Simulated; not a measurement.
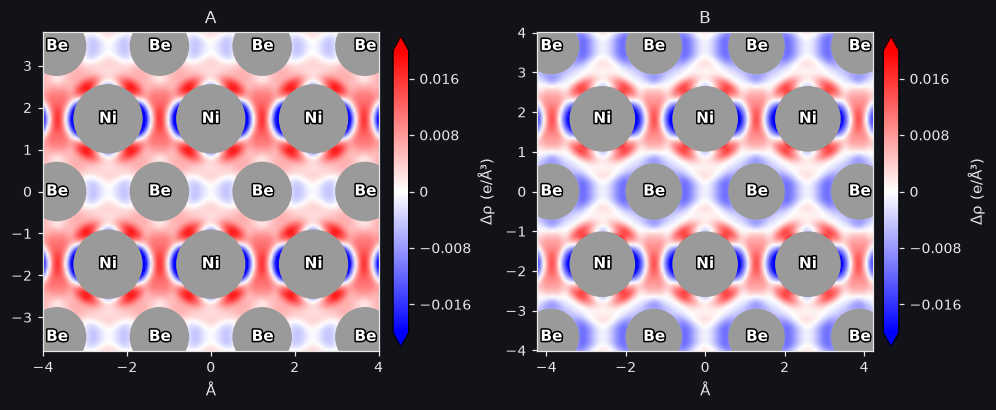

BeNi: deformation density on the (110) plane of the conventional cell at two volumes, with the same fractional coordinates and one colour scale. Grey discs cover the cores.

Space group Pm-3m; computed without spin polarisation. The cell comes from a database of computed structures, not from a measurement.

Computed with DFT PBE, scalar-relativistic, plane waves, PAW.

How do the two volumes compare, and how does the bonding charge respond?

B is the larger cell: A has 85 % of the volume of B.
From B to A, Be–Ni goes from 2.24 to 2.12 Å, and Δρ at its midpoint from +0.007 to +0.013 e/Å³.
From B to A, Ni–Ni goes from 2.59 to 2.45 Å, and Δρ at its midpoint from +0.013 to +0.016 e/Å³.
The pressure is 5 GPa in B and 52 GPa in A.
The rearranged charge is 0.04 e an atom in B and 0.04 e in A.

Cost: of two timed runs behind this (inputs of 2 atoms), the shorter needed 19 s of wall time and the longer 22 s, on one thread of Arm Neoverse N1. The hosts were shared, and the program was a development build.
